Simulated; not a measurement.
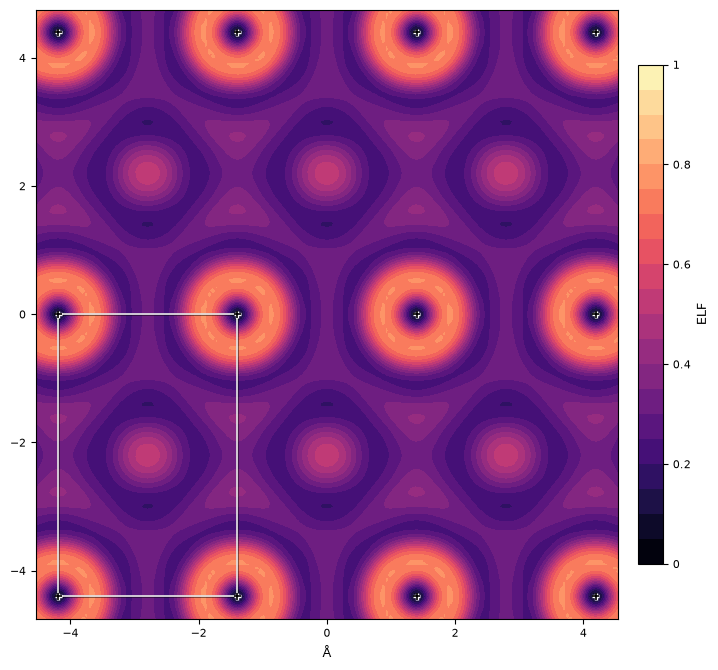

The ELF on a plane through atoms (crosses mark nuclei in the plane).

Computed with DFT, LDA, PAW with the program's default frozen-core files, scalar-relativistic.

Candidates:
A. Tc, a = 2.79 Å, b = 2.79 Å, c = 4.40 Å, α = 90.00°, β = 90.00°, γ = 120.00°. Space group P6₃/mmc; changed on purpose from its base cell (equal xx and yy strain of +2 %, PAW files); computed pressure about −22 GPa in this cell; computed without spin polarisation.
B. LaMg, a = 4.00 Å, b = 4.00 Å, c = 3.96 Å, α = 90.00°, β = 90.00°, γ = 90.00°. Space group P4/mmm; changed on purpose from its base cell (equal xx and yy strain of +1 %, PAW files); computed pressure about −3 GPa in this cell; computed without spin polarisation.

> Which candidate gave the map?

Candidate A: Tc on the (010) plane of the conventional cell, which holds Tc. Tc–Tc (2.79 Å): the ELF is about 0.30 at the midpoint: no shared electron pair shows on this line.

Cost: of two timed runs behind this (inputs of 2 atoms), the shorter took 7.3 s of wall time and the longer 8.7 s, on one thread of Intel Xeon Platinum 8375C (Ice Lake). The hosts were shared with other jobs. The program was a development build.
